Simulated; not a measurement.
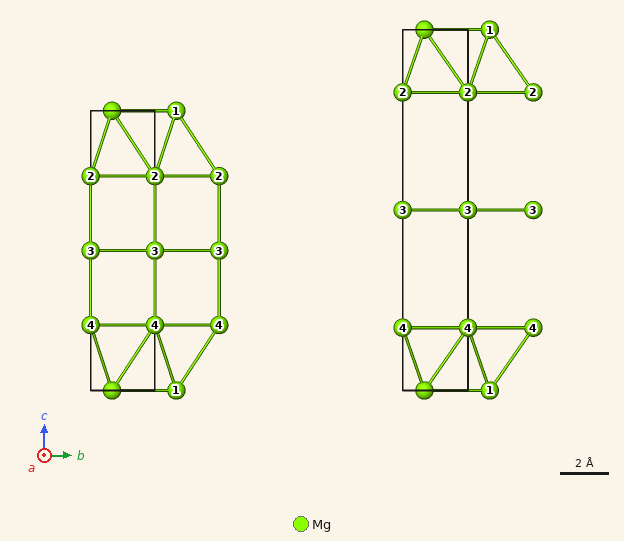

Two geometries of crystalline Mg (set up in P-6m2) (coarse preliminary run), drawn at one scale. One is the start of a relaxation, the other its converged end. Style: ball-and-stick. Shown: the cell of the calculation, repeated 1 × 2 × 1 with one cell outlined, along the a axis.

Computed with an electronic-structure code, DFT PBE, scalar-relativistic, plane waves, PAW. (plane-wave cutoff 420 eV; k-point mesh 6 × 6 × 2; occupations gaussian; smearing width 0.1 eV; no spin polarisation; cell and atoms relaxed; force threshold 0.0325 eV/Å; at most 70 steps)

Which one is relaxed?

The left one is the relaxed one. Case: 2 of 2 Li taken out, relaxed. The largest moves relative to the cell, 0.70 Å, are those of Mg2 and Mg4. Mg4 goes along +c. The volume changes by −25.0 %, with a = b 3.161 → 3.109 Å (−1.6 %), c 15.112 → 11.714 Å (−22.5 %). Among the contacts that change: Mg2–Mg3 4.927 → 3.117 Å, Mg1–Mg2 3.200 → 3.276 Å, Mg1–Mg1 3.161 → 3.109 Å. New near contacts form: Mg2–Mg3 (4.93 → 3.12 Å), Mg3–Mg4 (4.93 → 3.12 Å). The space group stays P-6m2 (No. 187). Over 8 accepted moves (9 points after the start) the energy falls by 149 meV per atom. The largest force component goes from 0.035 to 0.0013 eV/Å. The pressure goes from −0.84 to 0.06 GPa. At 1 point the geometry stayed and the basis and grid were re-selected for the new cell (energy shift of 0.1 meV per atom at most each time).

The PBE cell relaxation behind this (4 atoms in its input) needed 38 s of wall time on 2 threads of Intel Xeon at 2.5 GHz (Skylake/Cascade Lake), with a peak memory of 0.41 GiB. Command: `dft run input.yaml --threads 2 --pin off --max-ram 5120MiB --backend cpu --events-out ev --progress --plain --runs-dir out`. The host was shared with other jobs. The program was a development build.
